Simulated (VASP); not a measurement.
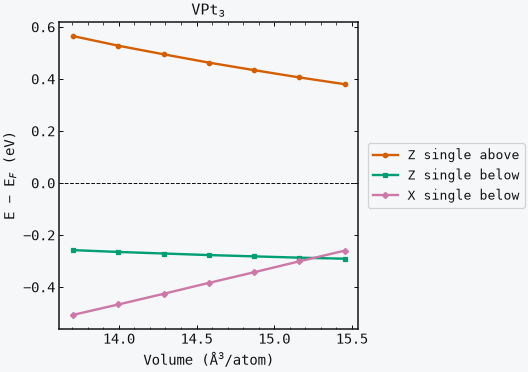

Levels at named k points against volume, from the Fermi level of each run. Each is named by its point, its degeneracy (spin aside) and its side of the Fermi level at the middle volume, where it is the nearest level on that side.

System: VPt₃, space group I4/mmm (No. 139), 4 atoms in the primitive cell. The cell is scaled at fixed shape and fractional positions; at the middle volume, a = 3.861 Å, c = 7.824 Å (tetragonal axes). Level of theory: PBE, VASP PAW PBE potentials, release 64 (Pt, V_sv), collinear spin, ferromagnetic start that ends with little or no moment, no spin-orbit coupling, 10×10×10 k mesh, 520 eV cutoff, Fermi-Dirac smearing of 0.05 eV; code VASP 6.6.1.

Q: How does each level move against the Fermi level from 13.70 Å³/atom to 15.45 Å³/atom?

A: Z single above goes from +0.56 to +0.38 eV, Z single below stays near −0.28 eV and X single below goes from −0.51 to −0.26 eV.

| volume | Z single above (eV) | Z single below (eV) | X single below (eV) |
| --- | --- | --- | --- |
| 13.70 Å³/atom | 0.56 | −0.26 | −0.51 |
| 14.00 Å³/atom | 0.53 | −0.27 | −0.47 |
| 14.29 Å³/atom | 0.49 | −0.27 | −0.43 |
| 14.58 Å³/atom | 0.46 | −0.28 | −0.38 |
| 14.87 Å³/atom | 0.43 | −0.28 | −0.34 |
| 15.16 Å³/atom | 0.41 | −0.29 | −0.30 |
| 15.45 Å³/atom | 0.38 | −0.29 | −0.26 |

Spin-orbit coupling is left out, which matters for Pt. The Fermi level is that of this mesh and smearing. The pressure runs from 26 to −8 GPa along the series.

Wall-clock times with 4 atoms in the input: PBE single point, 5.4 min; PBE equation of state (6 runs), 5.2 to 6 min each. They ran on one MPI rank of Intel Xeon Platinum 8559C (Emerald Rapids). Launch command: `mpirun -np 1 vasp_std > vasp.out`. This isn't a like-for-like benchmark. The hosts were shared with other jobs, which can slow a run.
